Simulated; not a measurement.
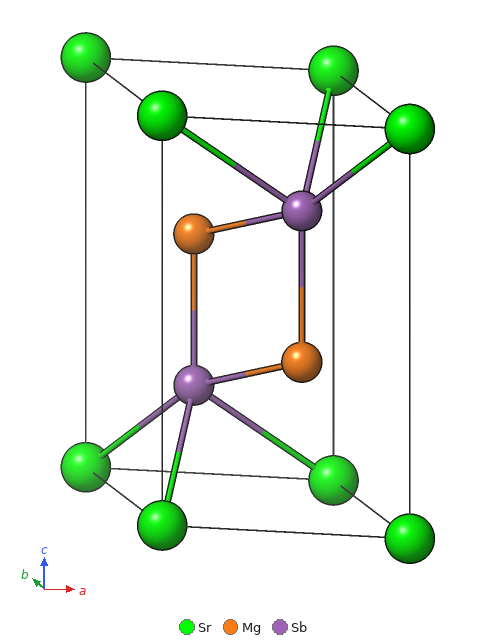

The image is a ball-and-stick drawing of a crystal, viewed slightly off an axis. The frame is the conventional unit cell; atoms at its boundary are shown with their periodic copies. Cell: a = 4.724 Å, b = 4.724 Å, c = 7.862 Å, α = 90.00°, β = 90.00°, γ = 120.00°.

Notes on the structure:

- It has the composition SrMg2Sb2.
- Space group P-3m1 (No. 164), lattice primitive hexagonal.
- The prototype is CaAl₂Si₂ type.
- In the cell are 1 Sr, 2 Mg, 2 Sb, which makes 1 formula unit.
- The Sr atoms are each bonded to six Sb in an octahedral arrangement at about 3.4 Å. The coordination shell of Mg holds four Sb in a tetrahedral arrangement at about 2.9 Å. Each Sb atom is coordinated by four Mg and three Sr (about 2.9 Å to Mg, 3.4 Å to Sr).
- With all bonds counted the structure is a three-dimensional framework. Leaving out the bonds to Sr, what remains is MgSb layers parallel to (001).

Its origin is a structure as deposited in the Crystallography Open Database. Earlier steps of the study may have refined or changed the cell and positions. It was the input of a calculation with the program.

Cost: the LC-wPBE single point behind this (5 atoms in its input) took 75 s (wall time) on one NVIDIA H100 GPU, with 2 threads of AMD EPYC 7R13 (Zen 3). The host was shared, and the program was a development build.
